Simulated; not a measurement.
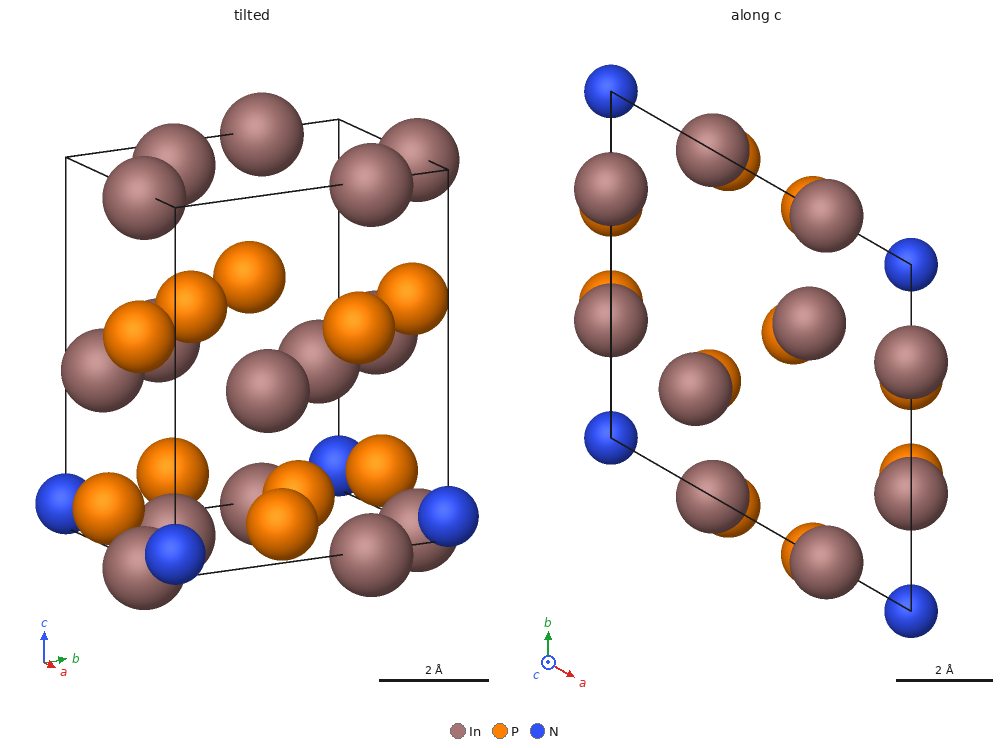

Spheres-only representation of a periodic structure, projected slightly off an axis and along the c axis. The conventional unit cell is drawn as a box.

Describe the arrangement of the atoms.

The compound is In6P6N. The structure has P31m (No. 157) symmetry and a primitive hexagonal lattice. Atoms per cell: 13 (6 In, 6 P, 1 N). P is coordinated by four In at about 2.5 to 2.7 Å. The neighbours of N are three In at about 2.1 Å. In takes two kinds of site: 3c with four P in a distorted tetrahedral arrangement at about 2.6 Å; 3c with four P and one N (about 2.5 to 2.7 Å to P, 2.1 Å to N).

The cell started as a structure listed in the Materials Project, repeated into a supercell with a point defect put in. The atoms were relaxed in a fixed cell with the program, DFT PBE, scalar-relativistic, plane waves, PAW.

Run time: the PBE relaxation behind this (13 atoms in its input) took 59 s of wall time on 4 threads of Arm Neoverse V1, with a peak memory of 0.92 GiB. The host was shared, and the program was a development build.
